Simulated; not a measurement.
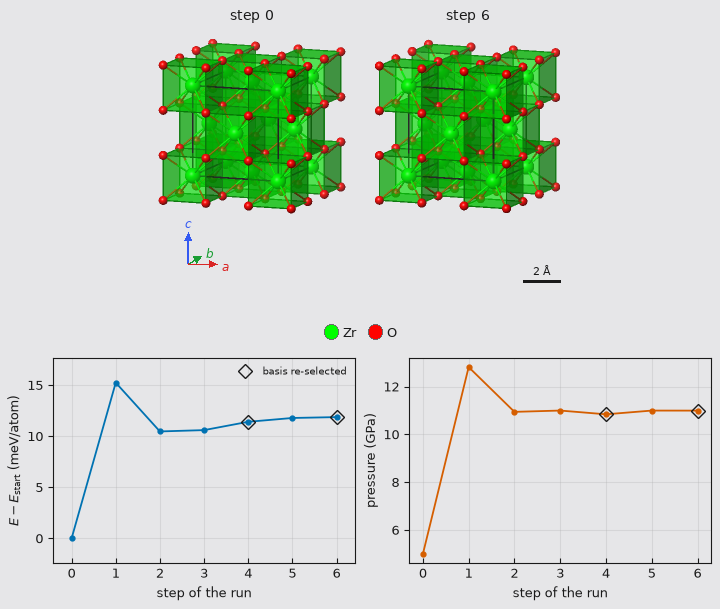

First and last geometry of a relaxation of crystalline ZrO₂ (set up in Fm-3m), with the history of the run. The picture is a polyhedral view of the conventional cell (4 times the calculation's cell), seen slightly off an axis. Lengths and directions refer to the drawn axes.

Case: relaxed at 11 GPa.

Method: DFT PBE, scalar-relativistic, plane waves, PAW. (plane-wave cutoff 420 eV; k-point mesh 8 × 8 × 8; occupations fixed; target pressure 11 GPa; no spin polarisation; cell and atoms relaxed; force threshold 0.001 eV/Å; at most 60 steps)

### What do the curves and the structures tell?

It converged. The atoms keep their places relative to the cell (all moves are under 0.005 Å). The drawn cell changes as follows: a = b = c 5.081 → 5.044 Å (−0.7 %); the volume changes by −2.2 %. Some distances before and after: O–Zr 2.200 → 2.184 Å. The space group stays Fm-3m (No. 225). After 4 accepted moves (6 points after the start) the energy has risen by 11.9 meV per atom. With the target pressure of 11 GPa, the enthalpy E + pV changes by −4.7 meV per atom. All forces vanish by symmetry, so only the cell relaxes. Pressure: 5.00 GPa at the start and 11.00 GPa at the end. The SCF was repeated twice at an unchanged geometry on a basis and grid sized afresh for the cell, which shifted the energy by 0.8 meV per atom at most. The run took 4 s on 1 thread of Intel(R) Xeon(R) 6975P-C (Granite Rapids) (shared host), peak memory 0.37 GiB.

```tsv
step	E − E(0), meV/atom	pressure, GPa	volume, Å³/atom	note
0	0.00	5.00	10.934	
1	15.24	12.82	10.632	
2	10.47	10.94	10.701	
3	10.60	11.00	10.699	
4	11.41	10.84	10.699	same geometry, new basis
5	11.79	11.00	10.693	
6	11.87	11.00	10.693	same geometry, new basis
```
